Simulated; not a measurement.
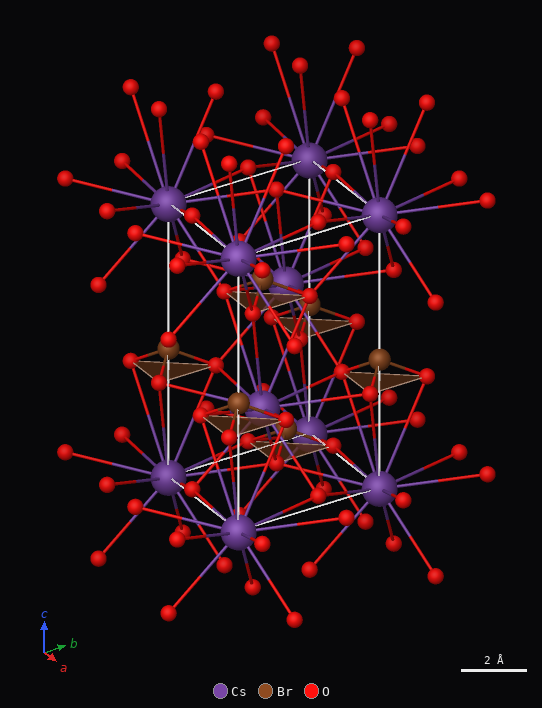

View slightly off an axis, drawn as a polyhedral model. The conventional unit cell is outlined; an atom on or near a face, edge or corner is repeated at each equivalent position. A few atoms beyond the faces are included. Cell: a = 6.63 Å, b = 6.63 Å, c = 8.76 Å, α = 90.00°, β = 90.00°, γ = 120.00°.

Provenance: a structure listed in the Materials Project. Earlier steps of the study may have refined or changed the cell and positions. It was run through an electronic-structure code as a DFT input.

> Describe the arrangement of the atoms.

The formula is CsBrO3. The structure has R3m (No. 160) symmetry and a rhombohedral (trigonal R) lattice. The cell comprises 3 formula units: 3 Cs, 3 Br, 9 O. Numbers of contacts at bonding distance: Cs 12, Br 3 and O 5.

Results below were computed with an electronic-structure code, DFT r2SCAN, scalar-relativistic, plane waves, PAW; the settings were plane-wave cutoff 500 eV, k-points about 0.22 Å⁻¹ apart, Gaussian smearing of 0.02 eV, no spin polarisation.

> Metal or not?

An insulator at this level, with a gap of 4.64 eV, direct.

> What net charge does each kind of atom have (Bader)?

Cs +0.91 e; Br +2.00 e; O -0.97 e.

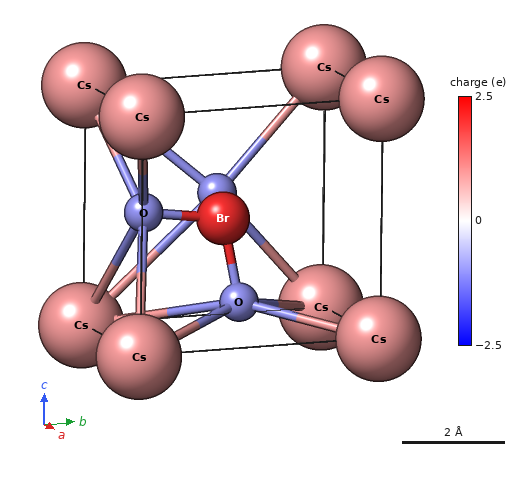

The atoms coloured by those charges. The run's cell of 5 atoms is drawn, so axes and origin can differ from the first picture.

> Are forces and stress small enough to call this relaxed?

No. The largest force is 0.63 eV/Å. The pressure is -2.8 GPa, so the cell would contract.

Time and hardware: the r2SCAN single point behind this (5 atoms in its input) took 3.1 min of wall time on one thread of AMD EPYC 7R43 (Zen 3). Command: `dft run input.yaml --threads 1 --pin off --max-ram 2560MiB --backend cpu --events-out ev --progress --plain --runs-dir out`. The host was shared with other jobs. The program was a development build.
